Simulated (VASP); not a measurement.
## Geometry relaxation of Ta (part 2 of 3)

The same run, continued: Ta (2 atoms in the cell); Kohn-Sham DFT of a periodic cell, PBE with D3(BJ), VASP PAW PBE potentials, recommended, no spin polarisation (VASP 6.6.1); cutoff 250 eV, 10×10×6 k-mesh, methfessel-paxton of 0.2 eV. The structure derives from an entry of the Crystallography Open Database. Some settings of this run were made unusual or wrong on purpose.

Geometry of the input (Å; fractional positions):
```
-1.6513  1.6513  1.6513
1.6513  -1.6513  1.6513
3.3026  3.3026  0.0000
Ta 0.1377  0.9466  0.9599
Ta 0.4350  0.5934  0.5247
```

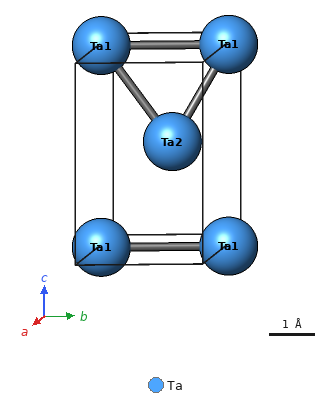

*The starting structure (ball-and-stick view of the cell of the calculation, seen slightly off an axis; atoms are numbered from 1 in the order of the input).*

Parts of OUTCAR, continued
```
 A1 = (  -1.6512800000,   1.6512800000,   1.6512800000)
 A2 = (   1.6512800000,  -1.6512800000,   1.6512800000)
 A3 = (   3.3025600000,   3.3025600000,   0.0000000000)

Analysis of symmetry for initial positions (statically):
=====================================================================
 Subroutine PRICEL returns:
 Original cell was already a primitive cell.

 Routine SETGRP: Setting up the symmetry group for a
 base centered orthorhombic supercell.

 Subroutine GETGRP returns: Found  2 space group operations
 (whereof  1 operations were pure point group operations)
 out of a pool of  8 trial point group operations.

The static configuration has the point symmetry C_1 .
 The point group associated with its full space group is S_2 .

Analysis of symmetry for dynamics (positions and initial velocities):
=====================================================================
 Subroutine PRICEL returns:
 Original cell was already a primitive cell.

 Routine SETGRP: Setting up the symmetry group for a
 base centered orthorhombic supercell.

 Subroutine GETGRP returns: Found  2 space group operations
 (whereof  1 operations were pure point group operations)
 out of a pool of  8 trial point group operations.

The dynamic configuration has the point symmetry C_1 .
 The point group associated with its full space group is S_2 .

Analysis of constrained symmetry for selective dynamics:
=====================================================================
 Subroutine PRICEL returns:
 Original cell was already a primitive cell.

 Routine SETGRP: Setting up the symmetry group for a
 base centered orthorhombic supercell.

 Subroutine GETGRP returns: Found  1 space group operations
 (whereof  1 operations were pure point group operations)
 out of a pool of  8 trial point group operations.

The constrained configuration has the point symmetry C_1 .

 Subroutine INISYM returns: Found  1 space group operations
 (whereof  1 operations are pure point group operations),
 and found     1 'primitive' translations

----------------------------------------------------------------------------------------

                                     Primitive cell

  volume of cell :      36.0207

  direct lattice vectors                    reciprocal lattice vectors
    -1.651280000  1.651280000  1.651280000    -0.151397704  0.151397704  0.302795407
     1.651280000 -1.651280000  1.651280000     0.151397704 -0.151397704  0.302795407
     3.302560000  3.302560000  0.000000000     0.151397704  0.151397704  0.000000000

  length of vectors
     2.860100858  2.860100858  4.670525143     0.370847122  0.370847122  0.214108686

  position of ions in fractional coordinates (direct lattice)
     0.137672000  0.946611000  0.959919000
     0.435039000  0.593364000  0.524662000

  ion indices of the primitive-cell ions
   primitive index   ion index
                 1           1
                 2           2

----------------------------------------------------------------------------------------

 KPOINTS: k-points

Automatic generation of k-mesh.
 Grid dimensions read from file:
 generate k-points for:   10   10    6

 Generating k-lattice:

  Cartesian coordinates                     Fractional coordinates (reciprocal lattice)
    -0.015139770  0.015139770  0.030279541     0.100000000  0.000000000  0.000000000
     0.015139770 -0.015139770  0.030279541     0.000000000  0.100000000  0.000000000
     0.025232951  0.025232951  0.000000000     0.000000000  0.000000000  0.166666667

  Length of vectors
     0.037084712  0.037084712  0.035684781

  Shift w.r.t. Gamma in fractional coordinates (k-lattice)
     0.000000000  0.000000000  0.000000000

 Subroutine IBZKPT returns following result:
 ===========================================

 Found    304 irreducible k-points:

 Following reciprocal coordinates:
            Coordinates               Weight
  0.000000  0.000000  0.000000      1.000000
  0.100000  0.000000  0.000000      2.000000
  0.000000  0.100000  0.000000      2.000000
  0.200000  0.000000  0.000000      2.000000
  0.000000  0.200000  0.000000      2.000000
  0.300000  0.000000  0.000000      2.000000
  0.000000  0.300000  0.000000      2.000000
  0.400000  0.000000  0.000000      2.000000
  0.000000  0.400000  0.000000      2.000000
  0.500000  0.000000  0.000000      1.000000
  0.000000  0.500000  0.000000      1.000000
  0.100000  0.100000  0.000000      2.000000
  0.200000  0.100000  0.000000      2.000000
  0.100000  0.200000  0.000000      2.000000
  0.300000  0.100000  0.000000      2.000000
  0.100000  0.300000  0.000000      2.000000
  0.400000  0.100000  0.000000      2.000000
  0.100000  0.400000  0.000000      2.000000
  0.500000  0.100000  0.000000      2.000000
  0.100000  0.500000  0.000000      2.000000
 -0.400000  0.100000  0.000000      2.000000
  0.100000 -0.400000  0.000000      2.000000
 -0.300000  0.100000  0.000000      2.000000
  0.100000 -0.300000  0.000000      2.000000
 [... further k-points ...]
   k-points           NKPTS =    304   k-points in BZ     NKDIM =    304   number of bands    NBANDS=     15
   number of dos      NEDOS =    301   number of ions     NIONS =      2
   total plane-waves  NPLWV =   2592
   dimension x,y,z NGX =    12 NGY =   12 NGZ =   18
   dimension x,y,z NGXF=    24 NGYF=   24 NGZF=   36
   ions per type =               2
   NGX,Y,Z   is equivalent  to a cutoff of   6.98,  6.98,  6.41 a.u.
   NGXF,Y,Z  is equivalent  to a cutoff of  13.95, 13.95, 12.81 a.u.
 SYSTEM =  unknown system
   PREC   = normal    normal or accurate (medium, high low for compatibility)
   ISTART =      0    job   : 0-new  1-cont  2-samecut
   ICHARG =      2    charge: 1-file 2-atom 10-const
   ISPIN  =      1    spin polarized calculation?
   LNONCOLLINEAR =      F non collinear calculations
   LSORBIT =      F    spin-orbit coupling
   LASPH  =      T    aspherical Exc in radial PAW
   ENCUT  =  250.0 eV  18.37 Ry    4.29 a.u.   3.69  3.69  6.02*2*pi/ulx,y,z
   NELM   =     96;   NELMIN=  2; NELMDL= -5     # of ELM steps
   EDIFF  = 0.1E-06   stopping-criterion for ELM
   LREAL  =      F    real-space projection
   EDIFFG = -.1E-01   stopping-criterion for IOM
   NSW    =     30    number of steps for IOM
   IBRION =      2    ionic relax: 0-MD 1-quasi-New 2-CG
   NFREE  =      1    steps in history (QN), initial steepest desc. (CG)
   ISIF   =      2    stress and relaxation
   ISYM   =      2    0-nonsym 1-usesym 2-fastsym
   POTIM  = 0.5000    time-step for ionic-motion
   TEBEG  =    0.0;   TEEND  =   0.0 temperature during run
   PSTRESS=    0.0 pullay stress
   NELECT =      22.0000    total number of electrons
   NUPDOWN=      -1.0000    fix difference up-down
   EMIN   =  10.00;   EMAX   =-10.00  energy-range for DOS
   EFERMI =   0.00;   METHOD = LEGACY
   ISMEAR =     1;   SIGMA  =   0.20  broadening in eV -4-tet -1-fermi 0-gaus
   EFERMI_NEDOS =   21; number of points for ismear=-14 and -15
   IALGO  =     68    algorithm
   IMIX   =      4    mixing-type and parameters
     AMIX     =   0.40;   BMIX     =  1.00
     AMIX_MAG =   1.60;   BMIX_MAG =  1.00
  volume/ion in A,a.u.               =      18.01       121.54
  Fermi-wavevector in a.u.,A,eV,Ry     =   1.388988  2.624806 26.249534  1.929286
  Thomas-Fermi vector in A             =   2.513061
   LORBIT       =      0    0 simple, 1 ext, 2 COOP (PROOUT), +10 PAW based schemes
   GGA     = PE    functional components
   LHFCALC =     F    Hartree Fock is set to
   AEXX    =    0.0000 exact exchange contribution
   IVDW    =    12    specifies the selected vdW correction
   LEPSILON=     F    determine dielectric tensor
   LRPA    =     F    only Hartree local field effects (RPA)
 conjugate gradient relaxation of ions
 non-spin polarized calculation
 RMM-DIIS sequential band-by-band and
 Methfessel and Paxton  Order N= 1 SIGMA  =   0.20
  energy-cutoff  :      250.00
  volume of cell :       36.02
 maximum number of plane-waves:       336
   NGX =  7   NGY =  7   NGZ = 13

--------------------------------------- Ionic step        1  -------------------------------------------

 number of electron      21.9999992 magnetization

 Free energy of the ion-electron system (eV)
  ---------------------------------------------------
  ext. energy  EPLUGINS =         0.00000000
  ---------------------------------------------------
  free energy    TOTEN  =       -22.44718652 eV

  energy without entropy =      -22.44716624  energy(sigma->0) =      -22.44717976

------------------------ aborting loop because EDIFF is reached ----------------------------------------

 Edisp (eV)   -1.32392

 E8    (eV) :    -0.6929

  FORCE on cell =-STRESS in cart. coord.  units (eV):
  Direction    XX          YY          ZZ          XY          YZ          ZX
  --------------------------------------------------------------------------------------
  -------------------------------------------------------------------------------------
  Total       3.21185     2.02394     2.14486     1.20874    -0.51097     0.14997
  in kB     142.86103    90.02367    95.40212    53.76405   -22.72775     6.67073
  external pressure =      109.43 kB  Pullay stress =        0.00 kB

 VOLUME and BASIS-vectors are now :
 -----------------------------------------------------------------------------
  energy-cutoff  :      250.00
  volume of cell :       36.02
      direct lattice vectors                 reciprocal lattice vectors
    -1.651280000  1.651280000  1.651280000    -0.151397704  0.151397704  0.302795407
     1.651280000 -1.651280000  1.651280000     0.151397704 -0.151397704  0.302795407
     3.302560000  3.302560000  0.000000000     0.151397704  0.151397704  0.000000000

 POSITION                                       TOTAL-FORCE (eV/Angst)
 -----------------------------------------------------------------------------------
      4.50597      1.83441      1.79045         3.255917      1.335977     -0.081313
      1.99417      1.47129      1.69818        -3.255917     -1.335977      0.081313
 -----------------------------------------------------------------------------------
    total drift:                                0.001886     -0.000545     -0.000002

  FREE ENERGIE OF THE ION-ELECTRON SYSTEM (eV)
  ---------------------------------------------------
  free  energy   TOTEN  =       -23.7711070681 eV

  energy  without entropy=      -23.7710867834  energy(sigma->0) =      -23.77110031

--------------------------------------- Ionic step        2  -------------------------------------------

 number of electron      21.9999979 magnetization

------------------------ aborting loop because EDIFF is reached ----------------------------------------

 Edisp (eV)   -1.32446

 E8    (eV) :    -0.6933

  FORCE on cell =-STRESS in cart. coord.  units (eV):
  Direction    XX          YY          ZZ          XY          YZ          ZX
  --------------------------------------------------------------------------------------
  -------------------------------------------------------------------------------------
  Total       1.18579     0.77211     0.56507     1.02238    -0.32675     0.23695
  in kB      52.74320    34.34306    25.13412    45.47460   -14.53342    10.53949
  external pressure =       37.41 kB  Pullay stress =        0.00 kB

 VOLUME and BASIS-vectors are now :
 -----------------------------------------------------------------------------
  energy-cutoff  :      250.00
  volume of cell :       36.02
      direct lattice vectors                 reciprocal lattice vectors
    -1.651280000  1.651280000  1.651280000    -0.151397704  0.151397704  0.302795407
     1.651280000 -1.651280000  1.651280000     0.151397704 -0.151397704  0.302795407
     3.302560000  3.302560000  0.000000000     0.151397704  0.151397704  0.000000000

 POSITION                                       TOTAL-FORCE (eV/Angst)
 -----------------------------------------------------------------------------------
      4.50597      1.83441      1.79045         1.946762      0.172023     -0.035879
      1.83709      1.40684      1.70210        -1.946762     -0.172023      0.035879
 -----------------------------------------------------------------------------------
    total drift:                                0.001256     -0.000322      0.001128

  FREE ENERGIE OF THE ION-ELECTRON SYSTEM (eV)
  ---------------------------------------------------
  free  energy   TOTEN  =       -24.2181032608 eV

  energy  without entropy=      -24.2172378514  energy(sigma->0) =      -24.21781479

--------------------------------------- Ionic step        3  -------------------------------------------

 number of electron      21.9999959 magnetization

------------------------ aborting loop because EDIFF is reached ----------------------------------------

 Edisp (eV)   -1.32467

 E8    (eV) :    -0.6934

  FORCE on cell =-STRESS in cart. coord.  units (eV):
  Direction    XX          YY          ZZ          XY          YZ          ZX
  --------------------------------------------------------------------------------------
  -------------------------------------------------------------------------------------
  Total       0.34965     0.43675    -0.06808     0.98766    -0.22956     0.23121
  in kB      15.55226    19.42638    -3.02801    43.93035   -10.21053    10.28413
  external pressure =       10.65 kB  Pullay stress =        0.00 kB

 VOLUME and BASIS-vectors are now :
 -----------------------------------------------------------------------------
  energy-cutoff  :      250.00
  volume of cell :       36.02
      direct lattice vectors                 reciprocal lattice vectors
    -1.651280000  1.651280000  1.651280000    -0.151397704  0.151397704  0.302795407
     1.651280000 -1.651280000  1.651280000     0.151397704 -0.151397704  0.302795407
     3.302560000  3.302560000  0.000000000     0.151397704  0.151397704  0.000000000

 POSITION                                       TOTAL-FORCE (eV/Angst)
 -----------------------------------------------------------------------------------
      4.50597      1.83441      1.79045         0.587274     -1.055103     -0.138848
      1.65978      1.33408      1.70653        -0.587274      1.055103      0.138848
 -----------------------------------------------------------------------------------
    total drift:                                0.001787     -0.001268     -0.000272

  FREE ENERGIE OF THE ION-ELECTRON SYSTEM (eV)
  ---------------------------------------------------
  free  energy   TOTEN  =       -24.4132843862 eV
```

Run time: the PBE+D3(BJ) relaxation behind this (2 atoms in its input) took 2.8 min of wall time on one MPI rank of Intel Xeon Platinum 8488C (Sapphire Rapids). Command: `mpirun -np 1 vasp_std > vasp.out`. The host was shared, so the time is rough.
